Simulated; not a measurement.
# Calculations on LaB2Ir3

**1. Relaxation**

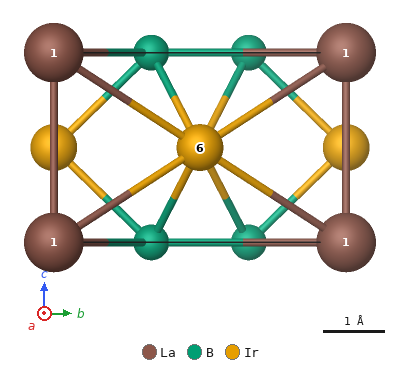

This is the input geometry for a relaxation of a crystal of LaB2Ir3 (built on the LaB2Ir3-type type) (coarse preliminary run). A ball-and-stick model of the cell of the calculation, seen along the a axis.

These are results of DFT PBE, scalar-relativistic, plane waves, PAW, not measurements.

Input file:
```yaml
crystal:
  lattice:
    - [5.5614159333, 0.0, 0.0]
    - [-2.7807079667, 4.8163274792, 0.0]
    - [0.0, 0.0, 3.1263522355]
  atoms:
    - { symbol: La, position: [0.0, 0.0, 0.0] }
    - { symbol: B, position: [0.3333333333, 0.6666666667, 0.0] }
    - { symbol: B, position: [0.6666666667, 0.3333333333, 0.0] }
    - { symbol: Ir, position: [0.5, 0.0, 0.5] }
    - { symbol: Ir, position: [0.5, 0.5, 0.5] }
    - { symbol: Ir, position: [0.0, 0.5, 0.5] }
basis:
  ecutwfc: 420
  ecutrho_ratio: 4
kpoints:
  mp_grid: { grid: [4, 4, 6] }
hamiltonian:
  xc: pbe
scf:
  occupations: { method: gaussian, width: 0.05 }
output:
  forces: true
  stress: true
  eigenvalues: true
relax:
  f_tol: 0.03
  max_steps: 60
  cell: { stress_tol: 0.3 }
```

Run as
```bash
dft run input.yaml --threads 4 --pin off --max-ram 8192MiB --backend cpu --events-out ev --progress --plain --runs-dir out
```

Q: Where does the relaxation end?

A: Over 6 accepted moves (7 points after the start) the energy falls by 6.2 meV per cell of the calculation. All forces vanish by symmetry, so only the cell relaxes. Pressure: 1.60 GPa at the start and −0.02 GPa at the end. At 1 point the geometry stayed and the basis and grid were re-selected for the new cell (energy shift of 0.4 meV per cell of the calculation at most each time). The atoms keep their places relative to the cell (all moves are under 0.005 Å). Cell: a = b 5.561 → 5.548 Å (−0.2 %), c 3.126 → 3.166 Å (+1.3 %). Volume +0.8 %. Some distances before and after: La1–La1 3.126 → 3.166 Å, B2–Ir4 2.241 → 2.252 Å, La1–B2 3.211 → 3.203 Å, Ir4–Ir5 2.781 → 2.774 Å. The space group stays P6/mmm (No. 191).

Step by step:

```csv
step,"E − E(0), meV/atom","pressure, GPa","volume, Å³/atom",note
0,0.00,1.60,13.957,
1,0.02,-1.34,14.131,
2,-0.43,0.04,14.050,
3,-0.55,0.24,14.041,
4,-0.76,0.35,14.038,
5,-0.93,0.39,14.040,
6,-0.96,-0.02,14.067,
7,-1.03,-0.02,14.067,"same geometry, new basis"
```

After the run, drawn alike:

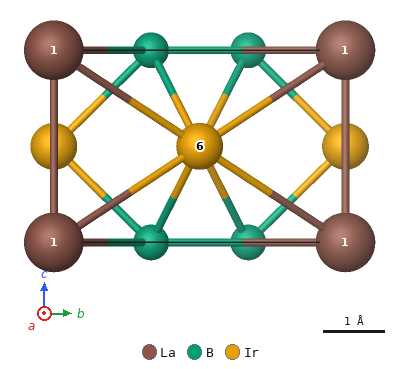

**2. Relaxation**

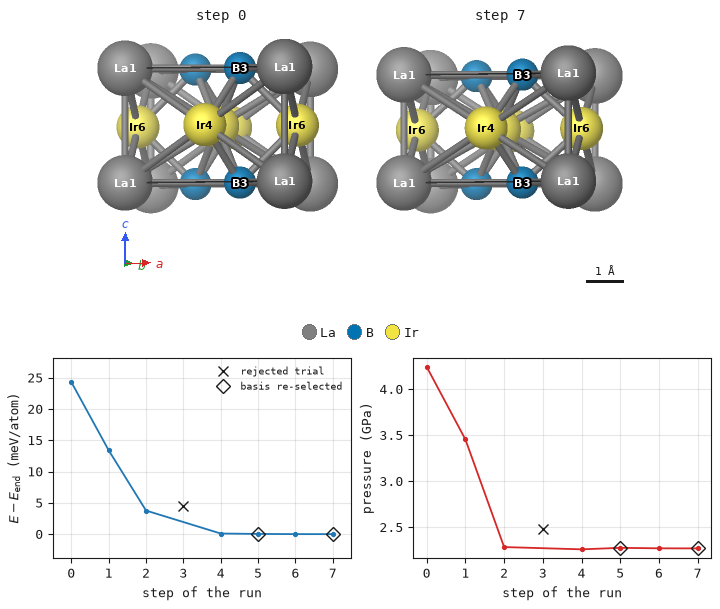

First and last geometry of a relaxation of a crystal of LaB$_{2}$Ir$_{3}$ (built on the LaB2Ir3-type type), with the history of the run. Style: ball-and-stick. Shown: the cell of the calculation, from a free direction.

Case: volume 13.516 Å^3/atom.

These are results of DFT HSE06, scalar-relativistic, plane waves, PAW, not measurements.

Input
```yaml
crystal:
  lattice:
    - [5.4746637266, 0.0, 0.0]
    - [-2.7373318633, 4.7411978644, 0.0]
    - [0.0, 0.0, 3.1242061966]
  atoms:
    - { symbol: La, position: [0.0, 0.0, 0.0] }
    - { symbol: B, position: [0.3333333333, 0.6666666667, 0.0] }
    - { symbol: B, position: [0.6666666667, 0.3333333333, 0.0] }
    - { symbol: Ir, position: [0.5, 0.0, 0.5] }
    - { symbol: Ir, position: [0.5, 0.5, 0.5] }
    - { symbol: Ir, position: [0.0, 0.5, 0.5] }
basis:
  ecutwfc: 420
  ecutrho_ratio: 4
kpoints:
  mp_grid: { grid: [4, 4, 8] }
hamiltonian:
  xc: hse06
scf:
  occupations: { method: gaussian, width: 0.05 }
output:
  forces: true
  stress: true
  eigenvalues: true
relax:
  f_tol: 0.04
  max_steps: 40
  cell: { stress_tol: 0.4, fix: [volume] }
```

Command:
```bash
dft run input.yaml --threads 4 --pin off --max-ram 8192MiB --backend cpu --events-out ev --progress --plain --runs-dir out
```

Question: What do the curves and the structures tell?

Answer: It converged. The atoms keep their places relative to the cell (all moves are under 0.005 Å). The drawn cell changes at constant volume: a = b 5.475 → 5.639 Å (+3.0 %), c 3.124 → 2.944 Å (−5.8 %). Among the contacts that change: La1–La1 3.124 → 2.944 Å, La1–B2 3.161 → 3.256 Å, Ir4–Ir5 2.737 → 2.820 Å, La1–Ir4 3.152 → 3.181 Å. The space group stays P6/mmm (No. 191). After 4 accepted moves (7 points after the start) the energy has fallen by 24.3 meV per atom. All forces vanish by symmetry, so only the cell relaxes. Pressure: 4.24 GPa at the start and 2.27 GPa at the end. The line search rejected the trial step at point 3 of the run, counted from 0. The SCF was repeated twice at an unchanged geometry on a basis and grid sized afresh for the cell, which shifted the energy by 0.1 meV per atom at most. The run took 5.8 min on 4 threads of Intel(R) Xeon(R) Platinum 8488C (Sapphire Rapids) (shared host), peak memory 2.7 GiB.

| step | E − E(0), meV/atom | pressure, GPa | note |
| --- | --- | --- | --- |
| 0 | 0.00 | 4.24 |  |
| 1 | -10.91 | 3.45 |  |
| 2 | -20.54 | 2.29 |  |
| 3 | -19.80 | 2.48 | rejected |
| 4 | -24.21 | 2.26 |  |
| 5 | -24.27 | 2.28 | same geometry, new basis |
| 6 | -24.30 | 2.27 |  |
| 7 | -24.31 | 2.27 | same geometry, new basis |

**3. A change**

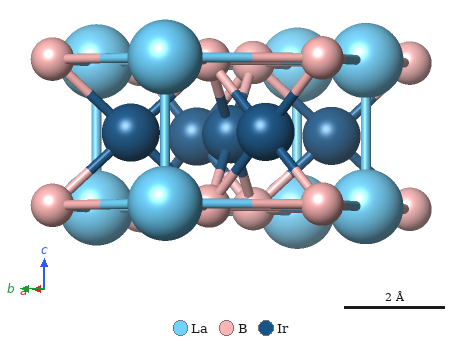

This is a crystal of LaB2Ir3 (built on the LaB2Ir3-type type). The picture is a ball-and-stick view of the cell of the calculation, seen from a free direction.

The calculation used DFT HSE06, scalar-relativistic, plane waves, PAW. Set-up: plane-wave cutoff 420 eV; k-point mesh 4 × 4 × 8; occupations gaussian; smearing width 0.05 eV; no spin polarisation.

Now this is done to it. The cell is strained by +1.0 % along [1 2 0] and none across it (volume +1.0 %), the atoms keeping their fractional coordinates. No relaxation follows.

The input:
```yaml
crystal:
  lattice:
    - [5.6553703638, 0.0, 0.0]
    - [-2.8276851819, 4.9466713469, 0.0]
    - [0.0, 0.0, 2.9528223777]
  atoms:
    - { symbol: La, position: [0.0, 0.0, 0.0] }
    - { symbol: B, position: [0.3333333333, 0.6666666667, 0.0] }
    - { symbol: B, position: [0.6666666667, 0.3333333333, 0.0] }
    - { symbol: Ir, position: [0.5, 0.0, 0.5] }
    - { symbol: Ir, position: [0.5, 0.5, 0.5] }
    - { symbol: Ir, position: [0.0, 0.5, 0.5] }
basis:
  ecutwfc: 420
  ecutrho_ratio: 4
kpoints:
  mp_grid: { grid: [4, 4, 8] }
hamiltonian:
  xc: hse06
scf:
  occupations: { method: gaussian, width: 0.05 }
output:
  forces: true
  stress: true
  eigenvalues: true
```

Run as
```bash
dft run input.yaml --threads 4 --pin off --max-ram 8192MiB --backend cpu --events-out ev --progress --plain --runs-dir out
```

### What does the calculation give for the changed structure?

Energy change: +2.1 meV per atom. Pressure: 0.0 GPa before, −2.5 GPa after. The principal stresses (compression positive) are −1.3 GPa along a, −1.5 GPa along c, −4.8 GPa along [1 2 0]. The largest forces, 0.041 eV/Å, act on B2 and B3. Near-neighbour distances before and after: B–La 3.265 → 3.273 to 3.298 Å, B–Ir 2.201 → 2.204 to 2.213 Å. The space group (tolerance 0.01 Å) goes from P6/mmm (No. 191) to Cmmm (No. 65).
